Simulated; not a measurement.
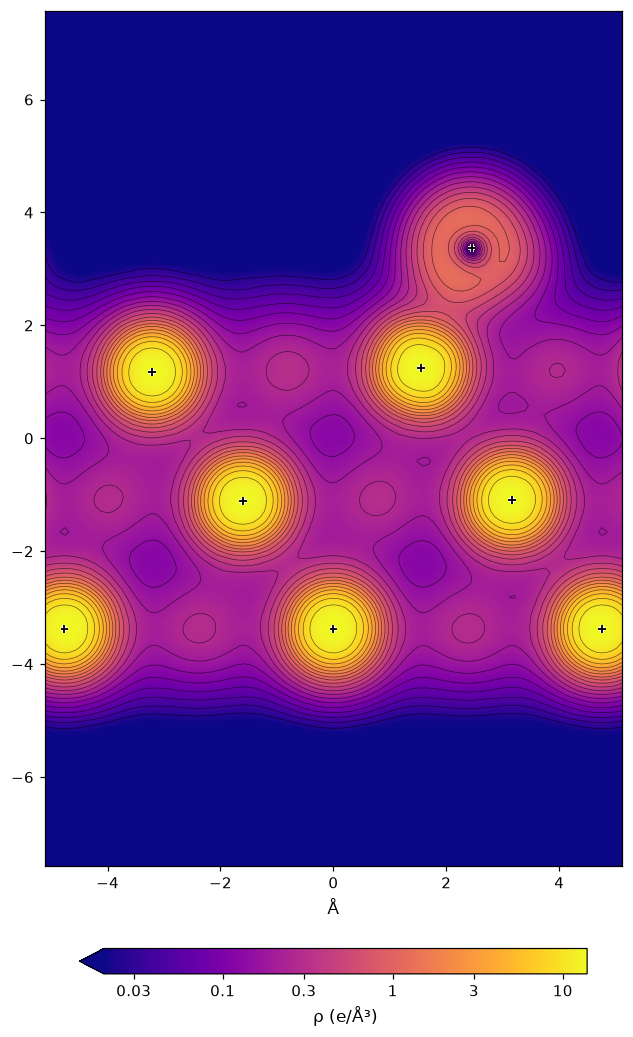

The valence electron density on a plane through atoms (crosses mark nuclei in the plane).

Theory: DFT PBE+D3(BJ), scalar-relativistic, plane waves, PAW.

Candidates:
A. AlAs (slab), a = 8.01 Å, b = 8.01 Å, c = 22.09 Å, α = 90.00°, β = 90.00°, γ = 120.00°. Not relaxed (largest force component 0.6 eV/Å).
B. In8P8H2CCl2 (slab), a = 8.33 Å, b = 8.33 Å, c = 24.24 Å, α = 90.00°, β = 90.00°, γ = 120.00°. Relaxed with some atoms held in place (force components of up to 0.4 eV/Å remain on those).
C. H2Pd12S (slab), a = 5.50 Å, b = 5.50 Å, c = 23.76 Å, α = 90.00°, β = 90.00°, γ = 120.00°. 

Q: Which candidate gave the map?

A: Candidate C: H2Pd12S on the (110) plane of the calculation cell, a cut from vacuum to vacuum, which holds Pd and S. Pd–S (2.31 Å): ρ is about 0.67 e/Å³ halfway.

Time and hardware: 3 timed runs behind this (inputs of 15 to 21 atoms) needed 9.8 s to 3.9 min of wall time each, on 4 threads of various Intel Xeon processors. The hosts were shared, so the times are rough. The program was a development build.
